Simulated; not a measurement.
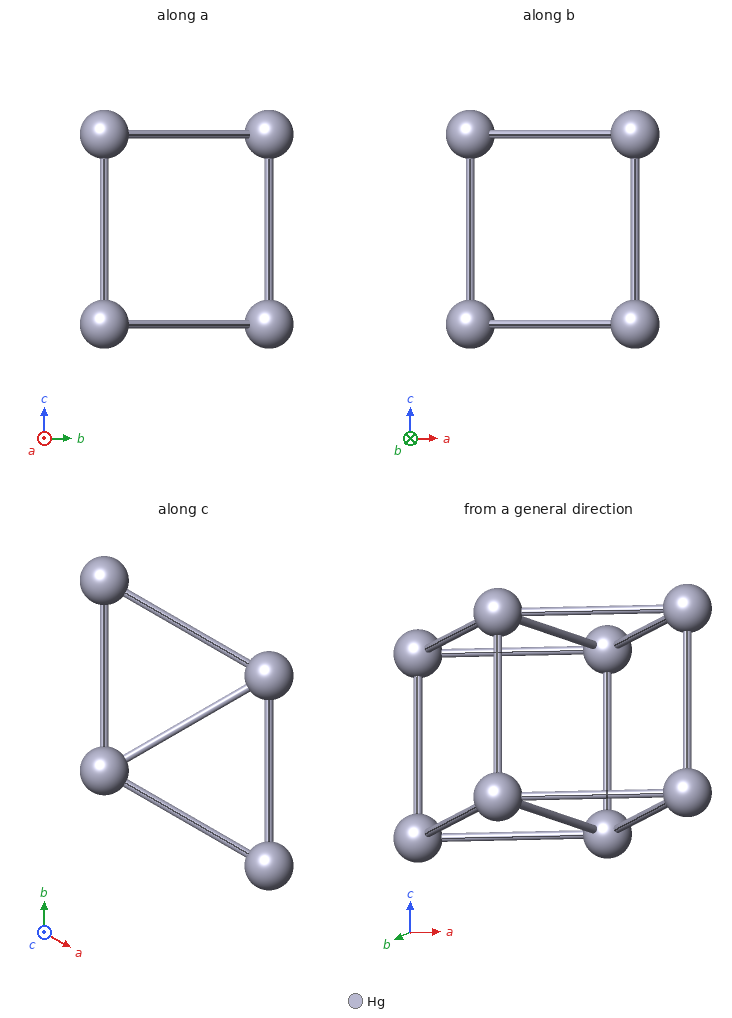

The crystal in a ball-and-stick representation, seen along the a axis, along the b axis, along the c axis and from a general direction. The parallelepiped is the conventional unit cell.

Cell: a = 2.876 Å, b = 2.876 Å, c = 2.871 Å, α = 90.00°, β = 90.00°, γ = 120.00°.

How many atoms are there in one cell?

Answer. 1 (mercury), counting shared atoms by their share.

Give the space group.

Answer. P6/mmm (No. 191), with Hg on 1a.

To which structure type does it belong?

Answer. Simple hexagonal.

In how many dimensions do the bonds extend?

Answer. The bonds build a three-dimensional framework.

Provenance: a structure listed in the Materials Project, with elements exchanged, so it need not be a known form of the compound. The cell was then strained or its atoms displaced on purpose. The program was used for an electronic-structure calculation on it.

At this level of theory the cell isn't at rest (compressed, at 14 GPa), so its distances can differ from those at equilibrium, the more so the softer the solid.

The PBEsol single point behind this took 9.9 s on one thread (processor not recorded). Command: `dft run input.yaml --threads 1 --pin off --max-ram 1331MiB --backend cpu --events-out ev --progress --plain --runs-dir out`. The program was a development build.
